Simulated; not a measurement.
System: substitution (removed Ga, added Co) in GaN.

The given structure:
```
CELL_PARAMETERS angstrom
0.00000 2.27420 2.27420
2.27420 0.00000 2.27420
2.27420 2.27420 0.00000
ATOMIC_POSITIONS crystal
Ga 0.00000 0.00000 0.00000
N 0.75000 0.75000 0.75000
```

Calculation: charge states of a point defect in a periodic supercell, each relaxed, energies over the elements' standard states with the Fermi level at the host's valence band top, point-charge and potential alignment terms added, no band filling term, levels over that top; plane waves with PAW datasets; energies extrapolated to zero smearing. Level: PBE, allowed.

- host atoms in supercell: 32
- wave cutoff: 420 eV
- k mesh: 2×2×2
- occupations: Gaussian
- smearing width: 0.01 eV
- k shift: (0.5, 0.5, 0.5) (mesh steps)
- start displacement: 0.05 Å
- defect kind: substitution
- removed element: Ga
- added element: Co
- defect place: (0, 0, 0) (fraction of the host cell vector)
- host gap: 1.541 eV
- static dielectric xx yy zz: (11, 11, 11)

Describe the result: the formation energy of each charge state against the Fermi level.

The stable charge changes at 0.35 eV (+1/0) and 1.23 eV (0/−1) above the valence band top. Of the charges run, the lowest is +1 at the valence band top, 0 at mid-gap and −1 at the conduction band bottom, 1.54 eV higher. With the Fermi level at mid-gap the formation energy is 3.0 eV against the elements' standard states.

| charge | formation energy with the Fermi level at the valence band top (eV) |
| --- | --- |
| +1 | 2.61 |
| 0 | 2.96 |
| −1 | 4.19 |

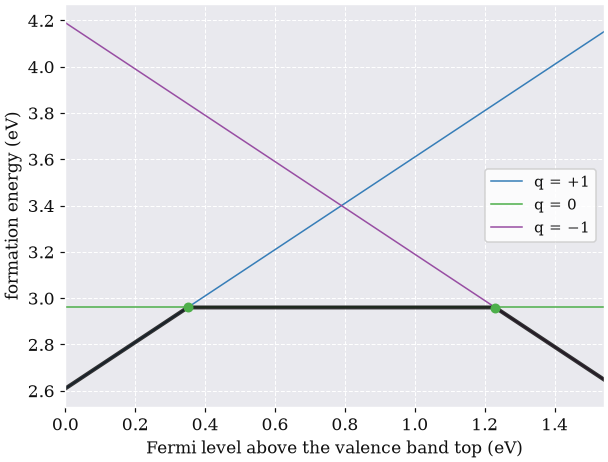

The thick line follows the lowest charge state; the axis spans the host's computed gap.

Keep in mind: a crossing between the sampled k points may be missed; another magnetic order may lie lower; charged cell in a neutralising background; coarse k mesh; narrow smearing for a metal; potential alignment in doubt; random start near the defect, other minima possible; small supercell; structure snapped to symmetry.

Wall-clock times with 32 atoms in the input: PBE single point, 6 s on 4 threads of Arm Neoverse V2; PBE relaxation (3 runs), 2.7 to 7.5 min each on 4 threads of Arm Neoverse V1. Launch command of the longest: `dft run input.yaml --threads 4 --pin off --max-ram 10240MiB --backend cpu --events-out ev --progress --plain --runs-dir out`. Each time covers all that its run computed. The machines were shared, and the program was a development build.
